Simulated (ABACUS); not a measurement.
Band-structure run of Ru

- system: Ru (P6₃/mmc, 2 atoms in the cell)
- method: Kohn-Sham DFT of a periodic cell, PBE, PseudoDojo NC SR 0.4.1 PBE standard, no spin polarisation (ABACUS 3.10.1)

The structure derives from an entry of the Crystallography Open Database. It belongs to a series of runs on one base structure; here: bands on the converged density.

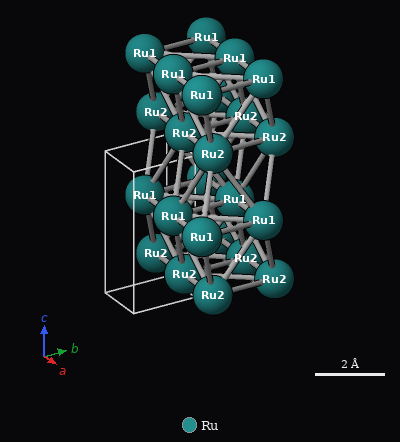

*The input geometry (ball-and-stick view of the cell of the calculation, repeated 3 × 2 × 2, seen slightly off an axis; atoms are numbered from 1 in the order of the input).*

**The input**
```
INPUT_PARAMETERS
suffix              Ru
calculation         nscf
basis_type          pw
pseudo_dir          ./
symmetry            -1
dft_functional      pbe
ecutwfc             84.0
pseudo_rcut         10
nspin               1
nbands              26
ks_solver           dav
smearing_method     fd
smearing_sigma      0.00367493
scf_thr             1e-08
scf_nmax            100
mixing_type         broyden
mixing_beta         0.7
init_chg            file
pw_diag_thr         1e-07
out_band            1
kpar                4
```

**File STRU**
```
ATOMIC_SPECIES
Ru 101.0700 Ru.upf

LATTICE_CONSTANT
1.8897261246

LATTICE_VECTORS
2.7058000000 0.0000000000 0.0000000000
-1.3529000000 2.3432915376 0.0000000000
0.0000000000 0.0000000000 4.2819000000

ATOMIC_POSITIONS
Cartesian

Ru
0.0
2
1.3529000001 0.7810971791 3.2114250000 1 1 1
-0.0000000001 1.5621943585 1.0704750000 1 1 1
```

**File KPT**
```
K_POINTS
12
Line
0.00000000 0.00000000 0.00000000 10 // G
0.50000000 0.00000000 0.00000000 10 // M
0.33333333 0.33333333 0.00000000 10 // K
0.00000000 0.00000000 0.00000000 10 // G
0.00000000 0.00000000 0.50000000 10 // A
0.50000000 0.00000000 0.50000000 10 // L
0.33333333 0.33333333 0.50000000 10 // H
0.00000000 0.00000000 0.50000000 1 // A
0.50000000 0.00000000 0.50000000 10 // L
0.50000000 0.00000000 0.00000000 1 // M
0.33333333 0.33333333 0.00000000 10 // K
0.33333333 0.33333333 0.50000000 1 // H
```

Launched with:
```bash
OMP_NUM_THREADS=1 mpirun -np 4 abacus > log
```

**Output**
```
ABACUS v3.10.1

               Atomic-orbital Based Ab-initio Computation at UStc

 ------------------------------------------------------------------------------------

 READING GENERAL INFORMATION
                           global_out_dir = OUT.Ru/
                           global_in_card = INPUT
                               pseudo_dir = ./
                              orbital_dir =
                                    DSIZE = 4
                                    GSIZE = 1

 READING UNITCELL INFORMATION
                                    ntype = 1
                  lattice constant (Bohr) = 1.88973
              lattice constant (Angstrom) = 1

 READING ATOM TYPE 1
                               atom label = Ru
                      L=0, number of zeta = 1
                      L=1, number of zeta = 1
                      L=2, number of zeta = 1
             number of atom for this type = 2

                        TOTAL ATOM NUMBER = 2
CARTESIAN COORDINATES ( UNIT =       1.889726124600 Bohr ).
    atom                   x                   y                   z     mag                  vx                  vy                  vz
tauc_Ru1            1.3529000001        0.7810971791        3.2114250000  0.0000        0.0000000000        0.0000000000        0.0000000000
tauc_Ru2           -0.0000000001        1.5621943585        1.0704750000  0.0000        0.0000000000        0.0000000000        0.0000000000

                          Volume (Bohr^3) = 183.213
                             Volume (A^3) = 27.1493

 Lattice vectors: (Cartesian coordinate: in unit of a_0)
              +2.7058                  +0                  +0
              -1.3529            +2.34329                  +0
                   +0                  +0             +4.2819
 Reciprocal vectors: (Cartesian coordinate: in unit of 2 pi/a_0)
            +0.369576           +0.213375                  -0
                   -0            +0.42675                  -0
                   +0                  -0           +0.233541
 The esolver type has been set to : ksdft_pw

                PAO radial cut off (Bohr) = 10

 Read in pseudopotential file is Ru.upf
                     pseudopotential type = NC
          exchange-correlation functional = PBE
                 nonlocal core correction = 1
                        valence electrons = 16
                                     lmax = 2
                           number of zeta = 4
                     number of projectors = 6
                           L of projector = 0
                           L of projector = 0
                           L of projector = 1
                           L of projector = 1
                           L of projector = 2
                           L of projector = 2
     initial pseudo atomic orbital number = 20

 SETUP THE ELECTRONS NUMBER
            electron number of element Ru = 16
      total electron number of element Ru = 32
            AUTOSET number of electrons:  = 32
                           occupied bands = 16
                                   NBANDS = 26
                                   NLOCAL = 18

%%%%%%%%%%%%%%%%%%%%%%%%%%%%%%%%%%%%%%%%%%%%%%%%%%%%%%%%%%%%%%%%%%%%%%%%%%%%%%%%%%%%%%%%%%%%%%%%%%%%%%%%%%
 Warning: the number of valence electrons in pseudopotential > 8 for Ru: [Kr] 4d7 5s1
 Pseudopotentials with additional electrons can yield (more) accurate outcomes, but may be less efficient.
 If you're confident that your chosen pseudopotential is appropriate, you can safely ignore this warning.
%%%%%%%%%%%%%%%%%%%%%%%%%%%%%%%%%%%%%%%%%%%%%%%%%%%%%%%%%%%%%%%%%%%%%%%%%%%%%%%%%%%%%%%%%%%%%%%%%%%%%%%%%%

 SETUP THE PLANE WAVE BASIS
 energy cutoff for charge/potential (unit:Ry) = 336
            fft grid for charge/potential = [ 30, 30, 48 ]
                        fft grid division = [ 1, 1, 1 ]
        big fft grid for charge/potential = [ 30, 30, 48 ]
                                     nbxx = 43200
                                     nrxx = 43200

 SETUP PLANE WAVES FOR CHARGE/POTENTIAL
                    number of plane waves = 18953
                         number of sticks = 595

 PARALLEL PW FOR CHARGE/POTENTIAL
     PROC   COLUMNS(POT)             PW
        1            595          18953
 --------------- sum -------------------
        1            595          18953
                            number of |g| = 961
                                  max |g| = 30.3735
                                  min |g| = 0

----------- Double Check Mixing Parameters Begin ------------
mixing_type: broyden
mixing_beta: 0.7
mixing_gg0: 1
mixing_gg0_min: 0.1
mixing_ndim: 8
----------- Double Check Mixing Parameters End ------------

 SETUP K-POINTS
                                    nspin = 1
                                   nkstot = 93
K-POINTS DIRECT COORDINATES
 KPOINTS    DIRECT_X    DIRECT_Y    DIRECT_Z  WEIGHT
       1  0.00000000  0.00000000  0.00000000  1.0000
       2  0.05000000  0.00000000  0.00000000  1.0000
       3  0.10000000  0.00000000  0.00000000  1.0000
       4  0.15000000  0.00000000  0.00000000  1.0000
       5  0.20000000  0.00000000  0.00000000  1.0000
       6  0.25000000  0.00000000  0.00000000  1.0000
       7  0.30000000  0.00000000  0.00000000  1.0000
       8  0.35000000  0.00000000  0.00000000  1.0000
       9  0.40000000  0.00000000  0.00000000  1.0000
      10  0.45000000  0.00000000  0.00000000  1.0000
      11  0.50000000  0.00000000  0.00000000  1.0000
      12  0.48333333  0.03333333  0.00000000  1.0000
      13  0.46666667  0.06666667  0.00000000  1.0000
      14  0.45000000  0.10000000  0.00000000  1.0000
      15  0.43333333  0.13333333  0.00000000  1.0000
      16  0.41666666  0.16666666  0.00000000  1.0000
      17  0.40000000  0.20000000  0.00000000  1.0000
      18  0.38333333  0.23333333  0.00000000  1.0000
      19  0.36666666  0.26666666  0.00000000  1.0000
      20  0.35000000  0.30000000  0.00000000  1.0000
      21  0.33333333  0.33333333  0.00000000  1.0000
      22  0.30000000  0.30000000  0.00000000  1.0000
      23  0.26666666  0.26666666  0.00000000  1.0000
      24  0.23333333  0.23333333  0.00000000  1.0000
      25  0.20000000  0.20000000  0.00000000  1.0000
      26  0.16666666  0.16666666  0.00000000  1.0000
      27  0.13333333  0.13333333  0.00000000  1.0000
      28  0.10000000  0.10000000  0.00000000  1.0000
      29  0.06666667  0.06666667  0.00000000  1.0000
      30  0.03333333  0.03333333  0.00000000  1.0000
[... 63 further k points ...]

           k-point number in this process = 24
       minimum distributed K point number = 23

[... K-POINTS CARTESIAN COORDINATES: 24 rows ...]

[... K-POINTS DIRECT COORDINATES: 24 rows ...]

 SETUP PLANE WAVES FOR WAVE FUNCTIONS
     energy cutoff for wavefunc (unit:Ry) = 84
              fft grid for wave functions = [ 30, 30, 48 ]
                    number of plane waves = 3067
                         number of sticks = 187

 PARALLEL PW FOR WAVE FUNCTIONS
     PROC   COLUMNS(POT)             PW
        1            187           3067
 --------------- sum -------------------
        1            187           3067

 SETUP NONLOCAL PSEUDOPOTENTIALS IN PLANE WAVE BASIS
 Ru non-local projectors:
 projector 1 L=0
 projector 2 L=0
 projector 3 L=1
 projector 4 L=1
 projector 5 L=2
 projector 6 L=2
      TOTAL NUMBER OF NONLOCAL PROJECTORS = 36

 Init Non-Local PseudoPotential table :
 Init Non-Local-Pseudopotential done.

                                     npwx = 2400

 Make real space PAO into reciprocal space.
       max mesh points in Pseudopotential = 1001
     dq(describe PAO in reciprocal space) = 0.01
                                    max q = 1104

 number of pseudo atomic orbitals for Ru is 4
WARNING: norm of atomic wavefunction # 3 of atomic type Ru is 0.999995, renormalized
WARNING: norm of atomic wavefunction # 4 of atomic type Ru is 0.999648, renormalized

 -------------------------------------------
 NONSELF-CONSISTENT
 -------------------------------------------
                                 init_chg = file
 try to read charge from file
 Read in the charge density: OUT.Ru//Ru-CHARGE-DENSITY.restart

 PW ALGORITHM --------------- ION=   1  ELEC=   1--------------------------------
 k(1/93) Iter steps (avg)=15 threshold=1e-07
 k(2/93) Iter steps (avg)=14 threshold=1e-07
 k(3/93) Iter steps (avg)=14 threshold=1e-07
 k(4/93) Iter steps (avg)=12 threshold=1e-07
 k(5/93) Iter steps (avg)=12 threshold=1e-07
 k(6/93) Iter steps (avg)=12 threshold=1e-07
 k(7/93) Iter steps (avg)=12 threshold=1e-07
 k(8/93) Iter steps (avg)=11 threshold=1e-07
 k(9/93) Iter steps (avg)=11 threshold=1e-07
 k(10/93) Iter steps (avg)=11 threshold=1e-07
 k(11/93) Iter steps (avg)=11 threshold=1e-07
 k(12/93) Iter steps (avg)=11 threshold=1e-07
 k(13/93) Iter steps (avg)=11 threshold=1e-07
 k(14/93) Iter steps (avg)=11 threshold=1e-07
 k(15/93) Iter steps (avg)=10 threshold=1e-07
 k(16/93) Iter steps (avg)=11 threshold=1e-07
 k(17/93) Iter steps (avg)=10 threshold=1e-07
 k(18/93) Iter steps (avg)=11 threshold=1e-07
 k(19/93) Iter steps (avg)=11 threshold=1e-07
 k(20/93) Iter steps (avg)=11 threshold=1e-07
 k(21/93) Iter steps (avg)=14 threshold=1e-07
 k(22/93) Iter steps (avg)=11 threshold=1e-07
 k(23/93) Iter steps (avg)=12 threshold=1e-07
 k(24/93) Iter steps (avg)=12 threshold=1e-07
[... levels at 24 k points of this process ...]

 Density error is 0.00000000000
                          Error Threshold = 1.00000000000e-07
----------------------------------------------------------
     Energy           Rydberg                 eV
----------------------------------------------------------
 E_KohnSham     -404.3427931035      -5501.3659314432
 E_KS(sigma->0) -404.3422781013      -5501.3589244787
 E_Harris       -404.3427931035      -5501.3659314432
 E_band         -7.4272784407        -101.0533074262
 E_one_elec     -64.7994522766       -881.6417782407
 E_Hartree      56.7374195404        771.9521955654
 E_xc           -68.2953174738       -929.2054643628
 E_Ewald        -327.9844128891      -4462.4568704762
 E_entropy(-TS) -0.0010300044        -0.0140139289
 E_descf        0.0000000000         0.0000000000
 E_exx          0.0000000000         0.0000000000
 E_Fermi        1.7674384461         24.0472337318
----------------------------------------------------------

 charge density convergence is achieved
 final etot is -5501.3659314 eV
 EFERMI = 24.047233732 eV

 STATE ENERGY(eV) AND OCCUPATIONS    NSPIN == 1
 1/24 kpoint (Cartesian) = 0.0000 0.0000 0.0000 (2369 pws)
       1       -49.4583      0.0215054
       2       -49.2539      0.0215054
       3       -19.9343      0.0215054
       4       -19.0178      0.0215054
       5       -19.0178      0.0215054
       6       -18.8477      0.0215054
       7       -18.8477      0.0215054
       8       -18.7884      0.0215054
       9        15.7118      0.0215054
      10        17.4937      0.0215054
      11        21.0934      0.0215054
      12        21.0934      0.0215054
      13        21.2823      0.0215054
      14        21.7747      0.0215054
      15        21.7747      0.0215054
      16        22.3153      0.0215054
      17        22.3153      0.0215054
      18        24.8897    1.03601e-09
      19        24.8897    1.03601e-09
      20        24.9945    1.27184e-10
      21        34.0162    5.53827e-89
      22        38.7799        0.00000
      23        41.3825        0.00000
      24        41.9818        0.00000
      25        46.6476        0.00000
      26        46.6476        0.00000

 2/24 kpoint (Cartesian) = 0.018479 0.010669 0.0000 (2377 pws)
       1       -49.4546      0.0215054
       2       -49.2525      0.0215054
       3       -19.9257      0.0215054
       4       -19.0361      0.0215054
       5       -19.0240      0.0215054
       6       -18.8667      0.0215054
       7       -18.8502      0.0215054
       8       -18.7923      0.0215054
       9        15.8049      0.0215054
      10        17.5656      0.0215054
      11        20.8862      0.0215054
      12        21.1691      0.0215054
      13        21.4669      0.0215054
      14        21.7329      0.0215054
      15        21.8444      0.0215054
      16        22.2262      0.0215054
      17        22.2570      0.0215054
      18        23.9295      0.0196411
      19        24.9260    5.00548e-10
      20        26.0776    4.97578e-20
      21        34.0025    7.28208e-89
      22        38.9392        0.00000
      23        41.4904        0.00000
      24        42.1139        0.00000
      25        45.9056        0.00000
      26        46.0360        0.00000

 3/24 kpoint (Cartesian) = 0.036958 0.021338 0.0000 (2385 pws)
       1       -49.4439      0.0215054
       2       -49.2484      0.0215054
       3       -19.9004      0.0215054
       4       -19.0893      0.0215054
       5       -19.0419      0.0215054
       6       -18.9216      0.0215054
       7       -18.8576      0.0215054
       8       -18.8042      0.0215054
       9        16.0761      0.0215054
      10        17.7664      0.0215054
      11        20.5796      0.0215054
      12        21.3931      0.0215054
      13        21.5889      0.0215054
      14        21.7630      0.0215054
      15        21.9035      0.0215054
      16        22.0501      0.0215054
      17        22.0982      0.0215054
      18        23.1488      0.0215054
      19        25.0212    7.46396e-11
      20        27.2863    1.57782e-30
      21        33.9593    1.72793e-88
      22        39.3574        0.00000
      23        41.7825        0.00000
      24        42.4261        0.00000
      25        44.4943        0.00000
      26        44.9100        0.00000

 4/24 kpoint (Cartesian) = 0.055436 0.032006 0.0000 (2391 pws)
       1       -49.4270      0.0215054
       2       -49.2421      0.0215054
       3       -19.8595      0.0215054
       4       -19.1721      0.0215054
       5       -19.0689      0.0215054
       6       -19.0060      0.0215054
       7       -18.8697      0.0215054
       8       -18.8241      0.0215054
       9        16.4986      0.0215054
      10        18.0442      0.0215054
      11        20.2749      0.0215054
      12        21.2978      0.0215054
      13        21.4410      0.0215054
      14        21.7561      0.0215054
      15        21.8747      0.0215054
      16        22.0864      0.0215054
      17        22.3822      0.0215054
      18        22.6836      0.0215054
      19        25.1454    6.22286e-12
      20        28.5436    1.89517e-41
      21        33.8849    7.65630e-88
      22        39.7483        0.00000
      23        42.0762        0.00000
      24        42.4930        0.00000
      25        43.3351        0.00000
      26        43.6506        0.00000

 5/24 kpoint (Cartesian) = 0.073915 0.042675 0.0000 (2383 pws)
       1       -49.4051      0.0215054
       2       -49.2348      0.0215054
       3       -19.8052      0.0215054
       4       -19.2765      0.0215054
       5       -19.1103      0.0215054
       6       -19.1022      0.0215054
       7       -18.8857      0.0215054
       8       -18.8519      0.0215054
       9        17.0188      0.0215054
      10        18.2882      0.0215054
      11        20.0720      0.0215054
      12        20.5783      0.0215054
      13        21.3156      0.0215054
      14        21.6230      0.0215054
      15        22.2414      0.0215054
      16        22.3990      0.0215054
      17        22.5106      0.0215054
      18        22.8233      0.0215054
      19        25.2719    4.96044e-13
      20        29.8265    1.36308e-52
      21        33.7863    5.49801e-87
      22        39.3095        0.00000
      23        41.5950        0.00000
      24        42.3114        0.00000
      25        42.5494        0.00000
      26        43.1367        0.00000

 6/24 kpoint (Cartesian) = 0.092394 0.053344 0.0000 (2381 pws)
       1       -49.3799      0.0215054
       2       -49.2274      0.0215054
       3       -19.7403      0.0215054
       4       -19.3922      0.0215054
       5       -19.2235      0.0215054
       6       -19.1381      0.0215054
       7       -18.9041      0.0215054
       8       -18.8874      0.0215054
       9        17.5373      0.0215054
      10        18.3552      0.0215054
      11        19.8944      0.0215054
      12        20.1056      0.0215054
      13        21.3024      0.0215054
      14        21.3720      0.0215054
      15        22.1771      0.0215054
      16        22.8222      0.0215054
      17        23.0650      0.0215054
      18        23.3479      0.0215054
      19        25.3839    5.27462e-14
      20        31.1105    9.59363e-64
      21        33.6812    4.49352e-86
      22        37.9339        0.00000
      23        40.6670        0.00000
      24        40.9870        0.00000
      25        43.1715        0.00000
      26        43.3881        0.00000

[... levels at 18 further k points ...]

 --------------------------------------------
 !FINAL_ETOT_IS -5501.365931443213 eV
 --------------------------------------------

 Output bands in file: OUT.Ru/BANDS_1.dat
```

**Standard output**
```
ABACUS v3.10.1

               Atomic-orbital Based Ab-initio Computation at UStc

%%%%%%%%%%%%%%%%%%%%%%%%%%%%%%%%%%%%%%%%%%%%%%%%%%%%%%%%%%%%%%%%%%%%%%%%%%%%%%%%%%%%%%%%%%%%%%%%%%%%%%%%%
 Warning: the number of valence electrons in pseudopotential > 8 for Ru: [Kr] 4d7 5s1
 Pseudopotentials with additional electrons can yield (more) accurate outcomes, but may be less efficient.
 If you're confident that your chosen pseudopotential is appropriate, you can safely ignore this warning.
%%%%%%%%%%%%%%%%%%%%%%%%%%%%%%%%%%%%%%%%%%%%%%%%%%%%%%%%%%%%%%%%%%%%%%%%%%%%%%%%%%%%%%%%%%%%%%%%%%%%%%%%%

 UNIFORM GRID DIM        : 30 * 30 * 48
 UNIFORM GRID DIM(BIG)   : 30 * 30 * 48
 ---------------------------------------------------------
 ---------------------------------------------------------
 SPIN    KPOINTS         PROCESSORS  THREADS
 1       93              4           4
 ---------------------------------------------------------
 Use plane wave basis
 ---------------------------------------------------------
 ELEMENT NATOM       XC
 Ru      2
 ---------------------------------------------------------
 Initial plane wave basis and FFT box
 ---------------------------------------------------------
 -------------------------------------------
 NONSELF-CONSISTENT :
 -------------------------------------------
 START CHARGE      : file
 ITER       ETOT/eV          EDIFF/eV         DRHO     TIME/s
 DA1     -5.50136593e+03   0.00000000e+00   0.0000e+00   4.37
```

**Key numbers**

- outcome: converged
- space group (tolerance 0.01 Å): P6₃/mmc (194)
- electrons treated: 32
- Fermi energy of the self-consistent step: 23.802 eV
- hardware: 4 threads of Intel Xeon (Granite Rapids), 16 GiB of memory available, shared host
- wall time: 5.1 s (CPU time 19 s)
- peak memory: 0.36 GiB
